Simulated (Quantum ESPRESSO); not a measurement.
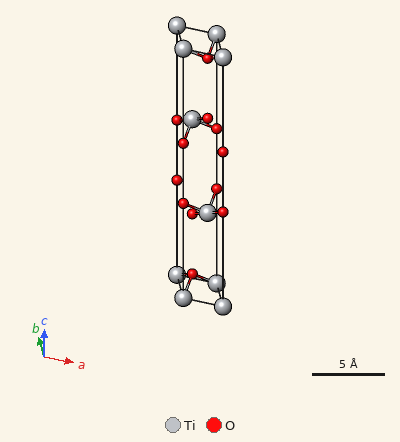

*The input geometry (ball-and-stick view of the cell 3 times as large as that of the calculation, set on its symmetry axes, seen at an oblique angle). An atom can appear more than once, as a periodic image.*

TiO$_{2}$: single-point calculation (part 1 of 2)

The run: single-point calculation of TiO$_{2}$ (R-3m, 3 atoms in the cell). Method and program: Kohn-Sham DFT of a periodic cell, PBE, PseudoDojo 0.5 SR PBE stringent, no spin polarisation (Quantum ESPRESSO 7.5).

The structure derives from a Materials Project entry.

Log
```
This program is part of the open-source Quantum ESPRESSO suite
     for quantum simulation of materials; please cite
         "P. Giannozzi et al., J. Phys.:Condens. Matter 21 395502 (2009);
         "P. Giannozzi et al., J. Phys.:Condens. Matter 29 465901 (2017);
         "P. Giannozzi et al., J. Chem. Phys. 152 154105 (2020);
          URL
     in publications or presentations arising from this work. More details at

     Message from routine setup:
     using ibrav=0 with symmetry is DISCOURAGED, use correct ibrav instead

     G-vector sticks info
     --------------------
     sticks:   dense  smooth     PW     G-vecs:    dense   smooth      PW
     Sum         881     881    313                11049    11049    2317

     Using Slab Decomposition

     bravais-lattice index     =            0
     lattice parameter (alat)  =      13.5918  a.u.
     unit-cell volume          =     365.9102 (a.u.)^3
     number of atoms/cell      =            3
     number of atomic types    =            2
     number of electrons       =        24.00
     number of Kohn-Sham states=           19
     kinetic-energy cutoff     =      37.0000  Ry
     charge density cutoff     =     148.0000  Ry
     scf convergence threshold =      6.0E-10
     mixing beta               =       0.5000
     number of iterations used =            8  plain     mixing
     Exchange-correlation= PBE
                           (   1   4   3   4   0   0   0)

     celldm(1)=  13.591755  celldm(2)=   0.000000  celldm(3)=   0.000000
     celldm(4)=   0.000000  celldm(5)=   0.000000  celldm(6)=   0.000000

     crystal axes: (cart. coord. in units of alat)
               a(1) = (   0.208181   0.120193   0.970677 )
               a(2) = (  -0.208181   0.120193   0.970677 )
               a(3) = (   0.000000  -0.240387   0.970677 )

     reciprocal axes: (cart. coord. in units 2 pi/alat)
               b(1) = (  2.401756  1.386654  0.343403 )
               b(2) = ( -2.401756  1.386654  0.343403 )
               b(3) = (  0.000000 -2.773308  0.343403 )

     PseudoPot. # 1 for Ti read from file:
     Ti.upf
     Pseudo is Norm-conserving + core correction, Zval = 12.0
     Generated using ONCVPSP code by D. R. Hamann
     Using radial grid of 1586 points,  6 beta functions with:
                l(1) =   0
                l(2) =   0
                l(3) =   1
                l(4) =   1
                l(5) =   2
                l(6) =   2

     PseudoPot. # 2 for O  read from file:
     O.upf
     Pseudo is Norm-conserving + core correction, Zval =  6.0
     Generated using ONCVPSP code by D. R. Hamann
     Using radial grid of  936 points,  5 beta functions with:
                l(1) =   0
                l(2) =   0
                l(3) =   1
                l(4) =   1
                l(5) =   2

     atomic species   valence    mass     pseudopotential
     Ti               12.00    47.86700     Ti( 1.00)
     O                 6.00    15.99900     O ( 1.00)

     12 Sym. Ops., with inversion, found

   Cartesian axes

     site n.     atom                  positions (alat units)
         1        Ti     tau(   1) = (   0.0000000   0.0000000   0.0000000  )
         2        O      tau(   2) = (   0.0000000  -0.0000000   1.1052121  )
         3        O      tau(   3) = (   0.0000000  -0.0000000   1.8068195  )

     number of k points=    65  Fermi-Dirac smearing, width (Ry)=  0.0100
                       cart. coord. in units 2pi/alat
        k(    1) = (   0.0000000   0.0000000   0.0000000), wk =   0.0039062
        k(    2) = (   0.0000000  -0.3466636   0.0429254), wk =   0.0234375
        k(    3) = (   0.0000000  -0.6933271   0.0858507), wk =   0.0234375
        k(    4) = (   0.0000000  -1.0399907   0.1287761), wk =   0.0234375
        k(    5) = (   0.0000000   1.3866542  -0.1717014), wk =   0.0117188
        k(    6) = (  -0.3002194  -0.1733318   0.0858507), wk =   0.0234375
        k(    7) = (  -0.3002194  -0.5199953   0.1287761), wk =   0.0468750
        k(    8) = (  -0.3002194  -0.8666589   0.1717014), wk =   0.0468750
        k(    9) = (  -0.3002194   1.5599860  -0.1287761), wk =   0.0468750
        k(   10) = (  -0.3002194   1.2133225  -0.0858507), wk =   0.0468750
        k(   11) = (  -0.3002194   0.8666589  -0.0429254), wk =   0.0468750
        k(   12) = (  -0.3002194   0.5199953   0.0000000), wk =   0.0234375
        k(   13) = (  -0.6004389  -0.3466636   0.1717014), wk =   0.0234375
        k(   14) = (  -0.6004389  -0.6933271   0.2146268), wk =   0.0468750
        k(   15) = (  -0.6004389   1.7333178  -0.0858507), wk =   0.0468750
        k(   16) = (  -0.6004389   1.3866542  -0.0429254), wk =   0.0468750
        k(   17) = (  -0.6004389   1.0399907   0.0000000), wk =   0.0234375
        k(   18) = (  -0.9006583  -0.5199953   0.2575522), wk =   0.0234375
        k(   19) = (  -0.9006583   1.9066496  -0.0429254), wk =   0.0468750
        k(   20) = (  -0.9006583   1.5599860   0.0000000), wk =   0.0234375
        k(   21) = (   1.2008778   0.6933271  -0.3434029), wk =   0.0117188
        k(   22) = (   0.0000000   0.0000000   0.1287761), wk =   0.0078125
        k(   23) = (   0.0000000  -0.3466636   0.1717014), wk =   0.0234375
        k(   24) = (   0.0000000  -0.6933271   0.2146268), wk =   0.0234375
        k(   25) = (   0.0000000   1.7333178  -0.0858507), wk =   0.0234375
        k(   26) = (   0.0000000   1.3866542  -0.0429254), wk =   0.0234375
        k(   27) = (   0.0000000   1.0399907   0.0000000), wk =   0.0234375
        k(   28) = (   0.0000000   0.6933271   0.0429254), wk =   0.0234375
        k(   29) = (  -0.3002194  -0.1733318   0.2146268), wk =   0.0234375
        k(   30) = (  -0.3002194  -0.5199953   0.2575522), wk =   0.0468750
        k(   31) = (  -0.3002194   1.9066496  -0.0429254), wk =   0.0468750
        k(   32) = (  -0.3002194   1.5599860   0.0000000), wk =   0.0468750
        k(   33) = (  -0.3002194   1.2133225   0.0429254), wk =   0.0468750
        k(   34) = (  -0.3002194   0.8666589   0.0858507), wk =   0.0468750
        k(   35) = (  -0.6004389  -0.3466636   0.3004775), wk =   0.0234375
        k(   36) = (  -0.6004389   2.0799814   0.0000000), wk =   0.0468750
        k(   37) = (  -0.6004389   1.7333178   0.0429254), wk =   0.0468750
        k(   38) = (  -0.6004389   1.3866542   0.0858507), wk =   0.0468750
        k(   39) = (  -0.6004389   1.0399907   0.1287761), wk =   0.0468750
        k(   40) = (   1.5010972   0.8666589  -0.3004775), wk =   0.0234375
        k(   41) = (   1.5010972   0.5199953  -0.2575522), wk =   0.0468750
        k(   42) = (   1.5010972   0.1733318  -0.2146268), wk =   0.0468750
        k(   43) = (   1.5010972  -0.1733318  -0.1717014), wk =   0.0234375
        k(   44) = (   1.2008778   0.6933271  -0.2146268), wk =   0.0234375
        k(   45) = (   1.2008778   0.3466636  -0.1717014), wk =   0.0468750
        k(   46) = (   0.9006583   0.5199953  -0.1287761), wk =   0.0234375
        k(   47) = (   0.0000000   0.0000000   0.2575522), wk =   0.0078125
        k(   48) = (   0.0000000  -0.3466636   0.3004775), wk =   0.0234375
        k(   49) = (   0.0000000   2.0799814   0.0000000), wk =   0.0234375
        k(   50) = (   0.0000000   1.7333178   0.0429254), wk =   0.0234375
        k(   51) = (   0.0000000   1.3866542   0.0858507), wk =   0.0234375
        k(   52) = (  -0.3002194  -0.1733318   0.3434029), wk =   0.0234375
        k(   53) = (  -0.3002194   2.2533131   0.0429254), wk =   0.0468750
        k(   54) = (  -0.3002194   1.9066496   0.0858507), wk =   0.0468750
        k(   55) = (  -0.3002194   1.5599860   0.1287761), wk =   0.0468750
        k(   56) = (   1.8013167   1.0399907  -0.2575522), wk =   0.0234375
        k(   57) = (   1.8013167   0.6933271  -0.2146268), wk =   0.0468750
        k(   58) = (   1.8013167   0.3466636  -0.1717014), wk =   0.0234375
        k(   59) = (   1.5010972   0.8666589  -0.1717014), wk =   0.0234375
        k(   60) = (   0.0000000   0.0000000   0.3863282), wk =   0.0078125
        k(   61) = (   0.0000000   2.4266449   0.0858507), wk =   0.0234375
        k(   62) = (   0.0000000   2.0799814   0.1287761), wk =   0.0234375
        k(   63) = (   2.1015361   1.2133225  -0.2146268), wk =   0.0234375
        k(   64) = (   2.1015361   0.8666589  -0.1717014), wk =   0.0234375
        k(   65) = (   0.0000000   0.0000000  -0.5151043), wk =   0.0039062

     Dense  grid:    11049 G-vectors     FFT dimensions: (  54,  54,  54)

     Check: negative core charge=   -0.000650

     Initial potential from superposition of free atoms

     starting charge      23.9984, renormalised to      24.0000

     negative rho (up, down):  3.118E-06 0.000E+00
     Starting wfcs are   18 randomized atomic wfcs +    1 random wfcs

     Self-consistent Calculation

     iteration #  1     ecut=    37.00 Ry     beta= 0.50
     Davidson diagonalization with overlap
     ethr =  1.00E-02,  avg # of iterations =  5.3

     negative rho (up, down):  2.507E-07 0.000E+00

     total energy              =    -184.13910849 Ry
     estimated scf accuracy    <       0.94217717 Ry

     iteration #  2     ecut=    37.00 Ry     beta= 0.50
     Davidson diagonalization with overlap
     ethr =  3.93E-03,  avg # of iterations =  2.0

     total energy              =    -184.22020053 Ry
     estimated scf accuracy    <       1.07806848 Ry

     iteration #  3     ecut=    37.00 Ry     beta= 0.50
     Davidson diagonalization with overlap
     ethr =  3.93E-03,  avg # of iterations =  1.4

     total energy              =    -184.44798073 Ry
     estimated scf accuracy    <       0.07125147 Ry

     iteration #  4     ecut=    37.00 Ry     beta= 0.50
     Davidson diagonalization with overlap
     ethr =  2.97E-04,  avg # of iterations =  1.8

     total energy              =    -184.45905699 Ry
     estimated scf accuracy    <       0.00129604 Ry

     iteration #  5     ecut=    37.00 Ry     beta= 0.50
     Davidson diagonalization with overlap
     ethr =  5.40E-06,  avg # of iterations =  4.2

     total energy              =    -184.45902979 Ry
     estimated scf accuracy    <       0.00055991 Ry

     iteration #  6     ecut=    37.00 Ry     beta= 0.50
     Davidson diagonalization with overlap
     ethr =  2.33E-06,  avg # of iterations =  2.0

     total energy              =    -184.45918687 Ry
     estimated scf accuracy    <       0.00035103 Ry

     iteration #  7     ecut=    37.00 Ry     beta= 0.50
     Davidson diagonalization with overlap
     ethr =  1.46E-06,  avg # of iterations =  1.0

     total energy              =    -184.45923914 Ry
     estimated scf accuracy    <       0.00000160 Ry

     iteration #  8     ecut=    37.00 Ry     beta= 0.50
     Davidson diagonalization with overlap
     ethr =  6.65E-09,  avg # of iterations =  2.0

     total energy              =    -184.45923973 Ry
     estimated scf accuracy    <       0.00000004 Ry

     iteration #  9     ecut=    37.00 Ry     beta= 0.50
     Davidson diagonalization with overlap
     ethr =  1.79E-10,  avg # of iterations =  1.9

     total energy              =    -184.45923973 Ry
     estimated scf accuracy    <       0.00000002 Ry

     iteration # 10     ecut=    37.00 Ry     beta= 0.50
     Davidson diagonalization with overlap
     ethr =  8.25E-11,  avg # of iterations =  2.0

     total energy              =    -184.45923973 Ry
     estimated scf accuracy    <          1.4E-09 Ry

     iteration # 11     ecut=    37.00 Ry     beta= 0.50
     Davidson diagonalization with overlap
     ethr =  5.64E-12,  avg # of iterations =  2.0

     End of self-consistent calculation

          k = 0.0000 0.0000 0.0000 (  1399 PWs)   bands (ev):

   -55.9254 -32.5691 -32.3267 -32.3267 -16.7206 -15.1017  -2.1823  -2.1823
    -2.1491   0.9364   1.3049   1.3049   4.8374   4.8374   6.4712   7.3460
     9.2157   9.2157  11.2864

          k = 0.0000-0.3467 0.0429 (  1409 PWs)   bands (ev):

   -55.9279 -32.5603 -32.4036 -32.3403 -16.5500 -15.1996  -2.2518  -2.0039
    -1.9972   0.4880   0.9967   1.1920   4.9174   5.1810   6.4608   7.7926
     8.6279   9.0394  11.9155

          k = 0.0000-0.6933 0.0859 (  1394 PWs)   bands (ev):

   -55.8847 -32.5886 -32.5175 -32.3755 -16.1354 -15.3913  -2.3353  -1.5879
    -1.5761  -0.5595   0.4660   1.5171   5.0915   5.7488   6.3798   8.0497
     8.9705   9.0655  12.9411

          k = 0.0000-1.0400 0.1288 (  1390 PWs)   bands (ev):

   -55.8562 -32.7670 -32.4786 -32.4105 -15.8951 -15.3854  -2.7214  -1.4819
    -1.3022  -0.3738   0.2123   1.1586   5.0985   6.0874   6.1110   8.3657
     9.1655  10.5309  13.9300

          k = 0.0000 1.3867-0.1717 (  1376 PWs)   bands (ev):

   -55.8299 -32.8354 -32.4648 -32.4211 -15.9102 -15.2470  -3.0443  -1.2134
    -1.1670  -0.1439   0.2523   0.8431   4.9510   6.1080   6.2469   8.6586
     9.2980  12.4187  12.6391

          k =-0.3002-0.1733 0.0859 (  1406 PWs)   bands (ev):

   -55.9234 -32.5589 -32.4038 -32.3395 -16.5487 -15.1993  -2.2383  -2.0124
    -2.0032   0.4961   0.9952   1.1943   4.9585   5.1705   6.4572   7.7477
     8.6878   9.1700  11.6697

          k =-0.3002-0.5200 0.1288 (  1393 PWs)   bands (ev):

   -55.8900 -32.5330 -32.5218 -32.3724 -16.2483 -15.3465  -2.2547  -1.7523
    -1.7001  -0.1824   0.4076   1.5207   5.3553   5.3779   6.4457   8.1249
     8.5430   9.2304  12.3758

          k =-0.3002-0.8667 0.1717 (  1391 PWs)   bands (ev):

   -55.8647 -32.6851 -32.4929 -32.4287 -15.8596 -15.4974  -2.2911  -1.8114
    -1.2242  -0.4853  -0.0376   1.4223   5.3410   5.8303   6.2295   8.2911
     8.6466  10.1523  13.4920

          k =-0.3002 1.5600-0.1288 (  1384 PWs)   bands (ev):

   -55.8392 -32.7940 -32.4736 -32.4590 -15.8202 -15.3462  -2.7420  -1.7159
    -0.8055  -0.2430  -0.0422   0.9068   5.1089   6.0476   6.2095   8.6457
     8.9274  11.7917  14.0700

          k =-0.3002 1.2133-0.0859 (  1382 PWs)   bands (ev):

   -55.8366 -32.7936 -32.4712 -32.4606 -15.8198 -15.3453  -2.7368  -1.7063
    -0.7909  -0.2567  -0.0270   0.9105   5.1313   6.0621   6.1957   8.6143
     8.9134  11.8981  13.9189

          k =-0.3002 0.8667-0.0429 (  1392 PWs)   bands (ev):

   -55.8662 -32.6852 -32.4936 -32.4283 -15.8589 -15.4979  -2.2938  -1.8052
    -1.2222  -0.4975  -0.0415   1.4187   5.3277   5.8487   6.2174   8.2528
     8.6795  10.1686  13.4798

          k =-0.3002 0.5200 0.0000 (  1393 PWs)   bands (ev):

   -55.8900 -32.5319 -32.5212 -32.3733 -16.2468 -15.3466  -2.2440  -1.7525
    -1.7058  -0.1822   0.3966   1.5408   5.3566   5.3648   6.4774   8.2956
     8.3179   9.1867  12.6472

          k =-0.6004-0.3467 0.1717 (  1389 PWs)   bands (ev):

   -55.8775 -32.5873 -32.5149 -32.3748 -16.1344 -15.3898  -2.3474  -1.5803
    -1.5737  -0.5644   0.4687   1.5282   5.1060   5.7941   6.3973   7.8550
     9.0956   9.4688  12.1690

          k =-0.6004-0.6933 0.2146 (  1388 PWs)   bands (ev):

   -55.8603 -32.6849 -32.4934 -32.4259 -15.8582 -15.4964  -2.3180  -1.8106
    -1.2254  -0.4747  -0.0324   1.4182   5.3924   5.8660   6.2274   8.1583
     8.7850  10.3577  13.0021

          k =-0.6004 1.7333-0.0859 (  1389 PWs)   bands (ev):

   -55.8461 -32.7342 -32.5353 -32.4619 -15.6134 -15.5615  -2.1847  -2.0827
    -1.0538  -0.2794  -0.1647   1.0015   5.2881   6.0031   6.1711   8.5473
     8.6246  11.6497  14.4219

          k =-0.6004 1.3867-0.0429 (  1383 PWs)   bands (ev):

   -55.8306 -32.7357 -32.5932 -32.4520 -15.6469 -15.4409  -2.2929  -1.9885
    -1.1023  -0.1297   0.1290   0.5580   5.0731   6.1587   6.1994   8.6852
     8.7518  13.4657  13.9220

          k =-0.6004 1.0400 0.0000 (  1387 PWs)   bands (ev):

   -55.8433 -32.7347 -32.5365 -32.4594 -15.6136 -15.5565  -2.1812  -2.0546
    -1.0655  -0.2681  -0.1493   1.0075   5.2671   5.9836   6.1864   8.5122
     8.6606  11.7539  14.3380

          k =-0.9007-0.5200 0.2576 (  1384 PWs)   bands (ev):
```

Cost: the PBE single point behind this (3 atoms in its input) took 2.2 min of wall time on one thread of Arm Neoverse V2. Launch command: `OMP_NUM_THREADS=1 pw.x -in pw.in > pw.out`. The host was shared with other jobs.
